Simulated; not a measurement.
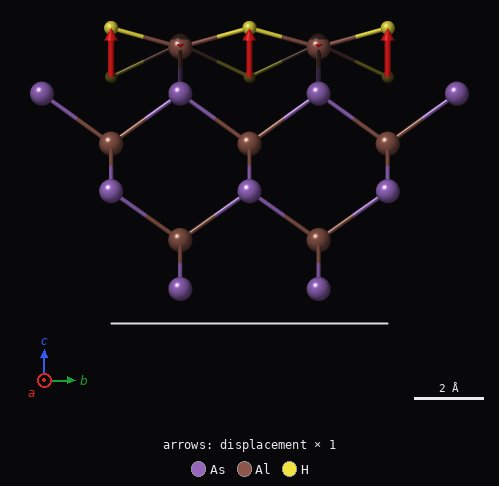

This is a constrained relaxation of a slab of composition Al3As3H (cut from the F-43m phase). The starting structure is drawn faded, the final one solid; red arrows show the displacements, at their true length.

The picture is a ball-and-stick view of the 1 × 2 repeat of the cell, outlined in the plane, without the vacuum, seen along the a axis.

Case: H put at a bridge Al-Al site. The slab is the (1 0 0) face of AlAs with H on it. 3 atoms are held fixed.

The calculation used DFT PBEsol, scalar-relativistic, plane waves, PAW. Set-up: plane-wave cutoff 420 eV; k-point mesh 7 × 7 × 1; occupations gaussian; smearing width 0.05 eV; collinear spin; dipole correction; atoms relaxed in a fixed cell; force threshold 0.03 eV/Å; at most 70 steps.

Question: Atoms of which element are displaced furthest, and by how much?

Answer: Hydrogen: up to 1.42 Å, against 0.10 Å for aluminium.

Question: What happened in the run?

Answer: After 8 geometry steps the energy has fallen by 1.445 eV per cell of the calculation. Largest force component left free by the constraints: 1.3 eV/Å at the start, 0.013 eV/Å at the end. The atom that moves furthest is the H atom (1.42 Å along the normal (+c)). By element the largest moves are H 1.42 Å, Al 0.10 Å, As 0.02 Å. The lattice vectors keep their values. Near-neighbour distances that change, for instance: Al–H 2.224 → 2.083 Å, Al–As 2.461 → 2.415 Å, Al–As 2.492 → 2.477 Å. Bond angles that change, for instance: As–Al–As 109.2° → 112.3°, Al–As–Al 109.2° → 112.3°. The program noted that the starting moments weren't kept.

Limits of the set-up: the periodic images lie only 4.0 Å apart, so the values are limited by the cell's size.

The PBEsol relaxation behind this (7 atoms in its input) took 8.7 min of wall time on 2 threads of Arm Neoverse V2, with a peak memory of 0.87 GiB. The command was `dft run input.yaml --threads 2 --pin off --max-ram 5120MiB --backend cpu --events-out ev --progress --plain --runs-dir out`. The host was shared with other jobs. The program was a development build.
